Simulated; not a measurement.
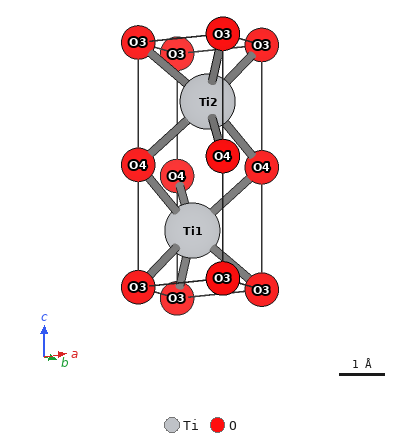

Figure 1. The structure (ball-and-stick view of the cell of the calculation, seen at an oblique angle; atoms are numbered from 1 in the order of the input). An atom can appear more than once, as a periodic image. Near neighbours in the periodic cell (some may lie outside the picture): Ti has 6 O at 2.16 Å and 6 Ti at 2.86 Å; O has 6 Ti at 2.16 Å.

## Two runs on TiO

System: TiO (P6₃/mmc, 4 atoms in the cell).
Method of run A: DFT r2SCAN+U, scalar-relativistic, plane waves, PAW, Ueff = 4 eV on Ti d, no spin polarisation.

The structure derives from a Materials Project entry. Text and figures count atoms from 1; the logs count them from 0 in places.

**Input file, run A**
```yaml
crystal:
  lattice:
    - [2.8634227491, 0.0, 0.0]
    - [-1.4317113746, 2.4797968425, 0.0]
    - [0.0, 0.0, 5.5705398661]
  atoms:
    - { symbol: Ti, position: [0.3333333333, 0.6666666667, 0.25] }
    - { symbol: Ti, position: [0.6666666667, 0.3333333333, 0.75] }
    - { symbol: O, position: [0.0, 0.0, 0.0] }
    - { symbol: O, position: [0.0, 0.0, 0.5] }
basis:
  ecutwfc: 500
kpoints:
  mp_grid: { grid: [18, 18, 8] }
hamiltonian:
  xc: r2scan
  hubbard: { sites: [{ species: Ti, l: d, u_eff: 4.0 }] }
scf:
  occupations: { method: gaussian, width: 0.03 }
output:
  forces: true
  stress: true
  eigenvalues: true
```

Command:
```bash
dft run input.yaml --threads 1 --pin off --max-ram 2560MiB --backend cpu --events-out ev --progress --plain --runs-dir out
```

Hardware: 1 thread of Intel Xeon @ 2.50GHz (Skylake/Cascade Lake), 189 GiB of memory available, shared host.

**Output, shortened to warnings, some set-up lines, iterations and results (run A)**
```
Basis set: ecut = 500 eV, 1005 PW (Γ), exchange–correlation on 96×96×180 points (64 copies of the dense FFT grid, shifted against one another)
Symmetry: 24 space group operations
k-points: 185 of 2592
Initial density: superposition of atomic densities (chi_scale 0.1, normalization cell, long waves of neutral atoms under a Hubbard term (reshape's long-wave potential 0.00 eV rms, cloud 2.26 Å wide))
[...]
SCF iter   1: F=—  HF=-6142.681858 eV  |F-HF|=—  |Δ(HF+E_count)|=         —  Δρ=6.86e-2  dr2=1.23e0  dr2_τ=1.08e-1  ethr=3.10e-3  ⟨swp⟩=4.8  Hψ=16296  notcnv=0
SCF iter   2: F=—  HF=-6143.667955 eV  |F-HF|=—  |Δ(HF+E_count)|=   9.86e-1  Δρ=3.52e-2  dr2=3.24e-1  dr2_τ=2.59e-2  ethr=3.10e-3  ⟨swp⟩=2.1  Hψ=7670  notcnv=0
SCF iter   3: F=—  HF=-6144.063340 eV  |F-HF|=—  |Δ(HF+E_count)|=   3.95e-1  Δρ=1.91e-2  dr2=9.80e-2  dr2_τ=2.13e-2  ethr=9.00e-4  ⟨swp⟩=2.6  Hψ=8031  notcnv=0
SCF iter   4: F=—  HF=-6144.107704 eV  |F-HF|=—  |Δ(HF+E_count)|=   4.44e-2  Δρ=8.26e-3  dr2=1.05e-2  dr2_τ=8.38e-4  ethr=2.72e-4  ⟨swp⟩=2.8  Hψ=8070  notcnv=0
SCF iter   5: F=—  HF=-6144.133657 eV  |F-HF|=—  |Δ(HF+E_count)|=   2.60e-2  Δρ=3.41e-3  dr2=3.38e-3  dr2_τ=1.98e-4  ethr=2.91e-5  ⟨swp⟩=2.1  Hψ=8197  notcnv=0
SCF iter   6: F=—  HF=-6144.135078 eV  |F-HF|=—  |Δ(HF+E_count)|=   1.42e-3  Δρ=1.29e-3  dr2=6.40e-4  dr2_τ=4.09e-5  ethr=9.39e-6  ⟨swp⟩=2.0  Hψ=7899  notcnv=0
SCF iter   7: F=—  HF=-6144.135065 eV  |F-HF|=—  |Δ(HF+E_count)|=   1.24e-5  Δρ=3.91e-4  dr2=5.07e-5  dr2_τ=5.62e-6  ethr=1.78e-6  ⟨swp⟩=3.0  Hψ=8035  notcnv=0
SCF iter   8: F=—  HF=-6144.135059 eV  |F-HF|=—  |Δ(HF+E_count)|=   5.93e-6  Δρ=7.45e-5  dr2=1.31e-6  dr2_τ=1.36e-7  ethr=1.41e-7  ⟨swp⟩=2.0  Hψ=6924  notcnv=0
SCF iter   9: F=—  HF=-6144.135060 eV  |F-HF|=—  |Δ(HF+E_count)|=   1.03e-6  Δρ=2.21e-5  dr2=1.53e-7  dr2_τ=9.52e-9  ethr=3.64e-9  ⟨swp⟩=2.2  Hψ=7103  notcnv=0
SCF iter  10: F=-6144.135060 eV  HF=-6144.135060 eV  |F-HF|=3.13e-10  |Δ(HF+E_count)|=   7.70e-8  Δρ=2.60e-6  dr2=2.11e-9  dr2_τ=1.92e-10  ethr=2.78e-10  ⟨swp⟩=4.3  Hψ=13483  …
SCF 1 converged in 10 iterations: F = -6144.135060 eV  dr2 = 2.11e-9
SCF converged after 10 iterations
Free energy (F): -6144.135060 eV
Harris-Foulkes:  -6144.135060 eV  (|F-HF|=3.13e-10)
Internal energy: -6144.135052 eV  (E = F + TS)
E sigma→0 (E₀):  -6144.135056 eV
Entropy (-TS):   -0.000009 eV (-0.002 meV/atom)
Fermi energy:    17.120287 eV
--- Per-component energies (eV) ---
  E_band       = -239.765568
  E_kinetic    = 905.596400
  E_local      = -1826.209974  (includes V_loc(G=0)·N_el)
  E_nonlocal   = 109.992787
  E_hartree    = 725.953178
  E_xc         = -336.340627
  E_vxc        = -481.269116  (∫ρ·V_xc dr)
  E_hubbard    = 7.077181  (on-site DFT+U / exact-exchange correction)
  E_vhub       = 3.325984  (the Hubbard potential's part of the band-sum identity)
  E_paw        = -2434.091868  (= ΣΔE_a)
  E_vpaw       = -434.516114  (= ΣTr[D̂ρ^β])
  E_aug_tail   = 0.002303  (compensation charges beyond the density's cutoff)
  E_vtau       = 31.407430  (kinetic-family band-sum trace: ∫τ·v_τ [+ j·A + Jᵃ·Aᵃ] dr)
  E_ewald      = -3295.543635
  E_core_change = -0.570796  (= ΣΔE_core)
  E_smearing   = -0.000009  (= −TS)
  E_closure    = -0.000000  (closes the sum)
  Σ components = -6144.135060   (vs F -6144.135060, Δ=0.00e0)
--- Forces (eV/Å), atoms counted from 1 ---
  atom   1  Ti     0.00000000     0.00000000     0.00000000
  atom   2  Ti    -0.00000000    -0.00000000    -0.00000000
  atom   3  O     -0.00000000    -0.00000000    -0.00000000
  atom   4  O     -0.00000000    -0.00000000     0.00000000
  max |Σ_I F_I| component: 9.25e-18 eV/Å
--- Stress (GPa, compression-positive) ---
       -0.015925      -0.000000       0.000000
        0.000000      -0.015925      -0.000000
        0.000000      -0.000000      -0.058781
  P = ⅓ Tr σ = -0.0302 GPa (-0.302 kbar)
Occupation matrices written to [file]
```

For run B the input was changed thus:
```diff
-  mp_grid: { grid: [18, 18, 8] }
+  mp_grid: { grid: [12, 12, 6] }
+  write_density: true
+  write_potential: true
+  elf: true
+  volumetric_format: npy
```

Predict how the results change.

The free energy of run B is 0.03 meV per atom higher, which measures how much it depends on this numerical setting. The gap on the mesh goes from 0.08 to 0.11 eV. The number of SCF iterations is the same. The irreducible k-points go from 185 to 76.

**Output, shortened to warnings, some set-up lines, iterations and results (run B)**
```
Basis set: ecut = 500 eV, 1005 PW (Γ), exchange–correlation on 96×96×180 points (64 copies of the dense FFT grid, shifted against one another)
Symmetry: 24 space group operations
k-points: 76 of 864
Initial density: superposition of atomic densities (chi_scale 0.1, normalization cell, long waves of neutral atoms under a Hubbard term (reshape's long-wave potential 0.00 eV rms, cloud 2.26 Å wide))
[...]
SCF iter   1: F=—  HF=-6142.681627 eV  |F-HF|=—  |Δ(HF+E_count)|=         —  Δρ=6.87e-2  dr2=1.24e0  dr2_τ=1.08e-1  ethr=3.10e-3  ⟨swp⟩=4.8  Hψ=6643  notcnv=0
SCF iter   2: F=—  HF=-6143.666951 eV  |F-HF|=—  |Δ(HF+E_count)|=   9.85e-1  Δρ=3.52e-2  dr2=3.24e-1  dr2_τ=2.60e-2  ethr=3.10e-3  ⟨swp⟩=2.1  Hψ=3150  notcnv=0
SCF iter   3: F=—  HF=-6144.175798 eV  |F-HF|=—  |Δ(HF+E_count)|=   5.09e-1  Δρ=3.82e-2  dr2=4.72e-1  dr2_τ=5.61e-2  ethr=9.01e-4  ⟨swp⟩=2.7  Hψ=3069  notcnv=0
SCF iter   4: F=—  HF=-6144.101335 eV  |F-HF|=—  |Δ(HF+E_count)|=   7.45e-2  Δρ=8.17e-3  dr2=8.47e-3  dr2_τ=8.23e-4  ethr=9.01e-4  ⟨swp⟩=2.1  Hψ=3169  notcnv=0
SCF iter   5: F=—  HF=-6144.129397 eV  |F-HF|=—  |Δ(HF+E_count)|=   2.81e-2  Δρ=5.54e-3  dr2=7.88e-3  dr2_τ=5.32e-4  ethr=2.35e-5  ⟨swp⟩=2.0  Hψ=3393  notcnv=0
SCF iter   6: F=—  HF=-6144.133442 eV  |F-HF|=—  |Δ(HF+E_count)|=   4.04e-3  Δρ=1.50e-3  dr2=3.73e-4  dr2_τ=6.58e-5  ethr=2.19e-5  ⟨swp⟩=2.0  Hψ=3368  notcnv=0
SCF iter   7: F=—  HF=-6144.135032 eV  |F-HF|=—  |Δ(HF+E_count)|=   1.59e-3  Δρ=1.12e-3  dr2=5.13e-4  dr2_τ=3.39e-5  ethr=1.04e-6  ⟨swp⟩=2.0  Hψ=3225  notcnv=0
SCF iter   8: F=—  HF=-6144.134926 eV  |F-HF|=—  |Δ(HF+E_count)|=   1.07e-4  Δρ=9.55e-5  dr2=3.59e-6  dr2_τ=1.77e-7  ethr=1.04e-6  ⟨swp⟩=2.1  Hψ=2509  notcnv=0
SCF iter   9: F=—  HF=-6144.134930 eV  |F-HF|=—  |Δ(HF+E_count)|=   4.01e-6  Δρ=1.18e-5  dr2=2.63e-8  dr2_τ=5.43e-9  ethr=2.78e-10  ⟨swp⟩=7.8  Hψ=11977  notcnv=0
SCF iter  10: F=-6144.134930 eV  HF=-6144.134930 eV  |F-HF|=3.59e-10  |Δ(HF+E_count)|=   2.41e-9  Δρ=1.29e-6  dr2=3.28e-10  dr2_τ=3.85e-11  ethr=7.32e-11  ⟨swp⟩=5.1  Hψ=9020  …
SCF 1 converged in 10 iterations: F = -6144.134930 eV  dr2 = 3.28e-10
SCF converged after 10 iterations
Free energy (F): -6144.134930 eV
Harris-Foulkes:  -6144.134930 eV  (|F-HF|=3.59e-10)
Internal energy: -6144.134923 eV  (E = F + TS)
E sigma→0 (E₀):  -6144.134926 eV
Entropy (-TS):   -0.000007 eV (-0.002 meV/atom)
Fermi energy:    17.105651 eV
--- Per-component energies (eV) ---
  E_band       = -239.763748
  E_kinetic    = 905.597441
  E_local      = -1826.210691  (includes V_loc(G=0)·N_el)
  E_nonlocal   = 109.993097
  E_hartree    = 725.953488
  E_xc         = -336.340812
  E_vxc        = -481.269112  (∫ρ·V_xc dr)
  E_hubbard    = 7.076745  (on-site DFT+U / exact-exchange correction)
  E_vhub       = 3.325163  (the Hubbard potential's part of the band-sum identity)
  E_paw        = -2434.092061  (= ΣΔE_a)
  E_vpaw       = -434.516543  (= ΣTr[D̂ρ^β])
  E_aug_tail   = 0.002303  (compensation charges beyond the density's cutoff)
  E_vtau       = 31.407298  (kinetic-family band-sum trace: ∫τ·v_τ [+ j·A + Jᵃ·Aᵃ] dr)
  E_ewald      = -3295.543635
  E_core_change = -0.570796  (= ΣΔE_core)
  E_smearing   = -0.000007  (= −TS)
  E_closure    = -0.000000  (closes the sum)
  Σ components = -6144.134930   (vs F -6144.134930, Δ=0.00e0)
--- Forces (eV/Å), atoms counted from 1 ---
  atom   1  Ti     0.00000000     0.00000000     0.00000000
  atom   2  Ti    -0.00000000    -0.00000000    -0.00000000
  atom   3  O     -0.00000000    -0.00000000    -0.00000000
  atom   4  O     -0.00000000     0.00000000     0.00000000
  max |Σ_I F_I| component: 9.25e-18 eV/Å
--- Stress (GPa, compression-positive) ---
       -0.014550       0.000000       0.000000
        0.000000      -0.014550      -0.000000
        0.000000      -0.000000      -0.048305
  P = ⅓ Tr σ = -0.0258 GPa (-0.258 kbar)
Occupation matrices written to [file]
```

**The two runs side by side**

| quantity | run A | run B |
| --- | --- | --- |
| outcome | converged | converged |
| free energy per atom (eV) | −1536.0338 | −1536.0337 |
| gap on the mesh (eV) | 0.08 | 0.11 |
| pressure (GPa) | −0.03 | −0.03 |
| largest force (eV/Å) | 0.000 | 0.000 |
| SCF iterations | 10 | 10 |
| irreducible k-points | 185 | 76 |
| plane waves at Γ | 1005 | 1005 |
| wall time (shared host) | 53 s | 40 s |
